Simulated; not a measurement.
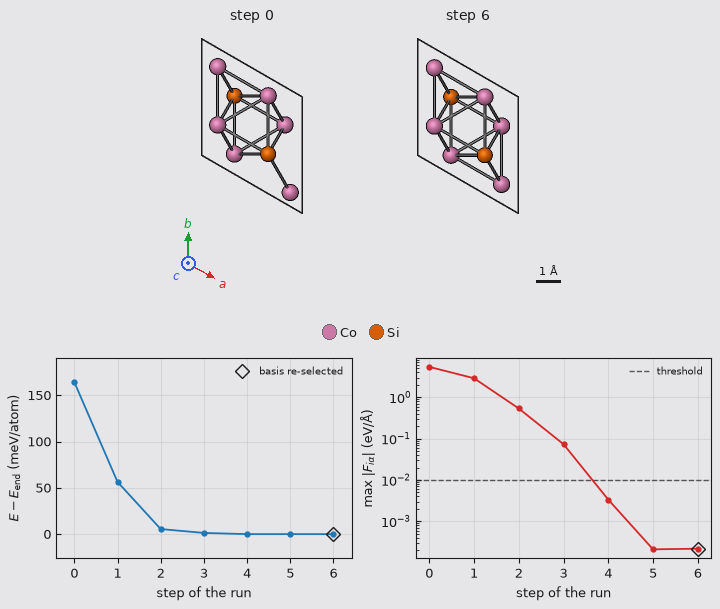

First and last geometry of a relaxation of a crystal of Co3Si (set up in P1), with the history of the run. Style: ball-and-stick. Shown: the cell of the calculation, along the c axis.

Theory: DFT PBEsol, scalar-relativistic, plane waves, PAW. Set-up: plane-wave cutoff 420 eV; k-point mesh 12 × 12 × 10; occupations gaussian; smearing width 0.15 eV; no spin polarisation; cell and atoms relaxed; force threshold 0.01 eV/Å; at most 80 steps.

Q: Did the run converge, and what did it change?

A: It converged. The largest move is that of a Co atom, 0.39 Å along [−1 1 0]. By element the largest moves are Co 0.39 Å, Si 0.06 Å. The cell doesn't change. Near-neighbour distances that change, for instance: Co–Co 2.846 → 2.448 Å, Co–Co 2.062 → 2.442 Å, Co–Si 2.706 → 2.410 Å, Co–Co 2.310 → 2.408 Å. Within 0.06 Å the space group is Amm2 at the start and P6_3/mmc at the end; at a tighter tolerance small leftover displacements or strains of the cell lower it. Over 5 accepted moves (6 points after the start) the energy falls by 164 meV per atom. The largest force component goes from 5.5 to 0.00022 eV/Å. The pressure goes from 8.71 to 0.00 GPa. At 1 point the geometry stayed and the basis and grid were re-selected for the new cell (energy shift of less than 0.05 meV per atom at most each time). The run took 7.5 min on 2 threads of AMD EPYC 9R45 (Zen 5), on a shared host, peak memory 2.7 GiB.

| step | E − E(0), meV/atom | largest force component, eV/Å | pressure, GPa | volume, Å³/atom | note |
| --- | --- | --- | --- | --- | --- |
| 0 | 0.00 | 5.4662 | 8.71 | 10.102 |  |
| 1 | -107.81 | 2.9006 | 2.47 | 10.125 |  |
| 2 | -158.77 | 0.5389 | 3.18 | 9.998 |  |
| 3 | -162.94 | 0.0735 | -0.75 | 10.135 |  |
| 4 | -164.25 | 0.0033 | 0.02 | 10.104 |  |
| 5 | -164.25 | 0.0002 | 0.01 | 10.105 |  |
| 6 | -164.26 | 0.0002 | 0.00 | 10.105 | same geometry, new basis |

Limits of the set-up: an element that often carries a moment was run without spin polarisation.
